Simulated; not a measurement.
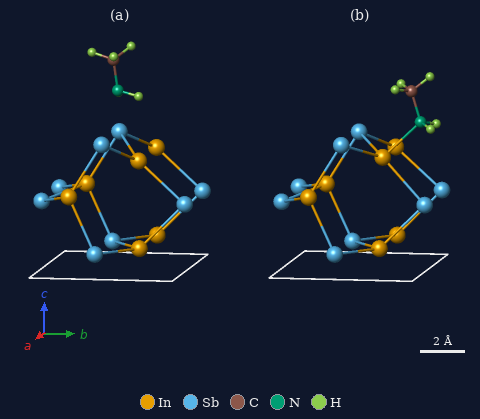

The structure of a slab of composition In6Sb6H5CN (cut from the F-43m phase) before (left) and after (right) a constrained relaxation, at one scale.

Style: ball-and-stick. Shown: the cell of the calculation, outlined in the plane, without the vacuum (origin shifted), slightly off an axis.

Case: 1 MeNH2 a cell, donor, over a top In site. The slab is the (1 1 0) face of InSb with MeNH2 on it. 4 atoms are held fixed.

These are results of an electronic-structure code, DFT PBE, scalar-relativistic, plane waves, PAW, not measurements. Set-up: plane-wave cutoff 420 eV; k-point mesh 2 × 3 × 1; occupations gaussian; smearing width 0.1 eV; no spin polarisation; dipole correction; atoms relaxed in a fixed cell; force threshold 0.04 eV/Å; at most 100 steps.

Q: Describe what moved and what it gained.

A: After 40 geometry steps the energy has fallen by 1.195 eV per cell of the calculation. Largest force component left free by the constraints: 0.85 eV/Å at the start, 0.014 eV/Å at the end. An H atom moves most: 3.93 Å at 71° to the normal (−c side). Largest moves by element: H 3.93 Å, N 3.26 Å, C 3.04 Å, In 0.26 Å, Sb 0.05 Å. The cell doesn't change. Some distances before and after: In–N 3.353 → 2.425 Å, In–Sb 2.871 → 2.897 Å, In–Sb 2.962 → 2.939 Å, C–N 1.456 → 1.477 Å. New near contacts form, among them: In–N (3.35 → 2.42 Å). Among the angles between lasting bonds that change: In–Sb–In 87.2° → 92.3°, In–Sb–In 107.4° → 104.1°, Sb–In–Sb 109.6° → 106.9°.

Limits of the set-up: the periodic images lie only 6.6 Å apart, so the values are limited by the cell's size.

Run time: the PBE relaxation behind this (19 atoms in its input) needed 23 min of wall time on 4 threads of Arm Neoverse V1, with a peak memory of 2.9 GiB. Command: `dft run input.yaml --threads 4 --pin off --max-ram 10240MiB --backend cpu --events-out ev --progress --plain --runs-dir out`. The host was shared, and the program was a development build.
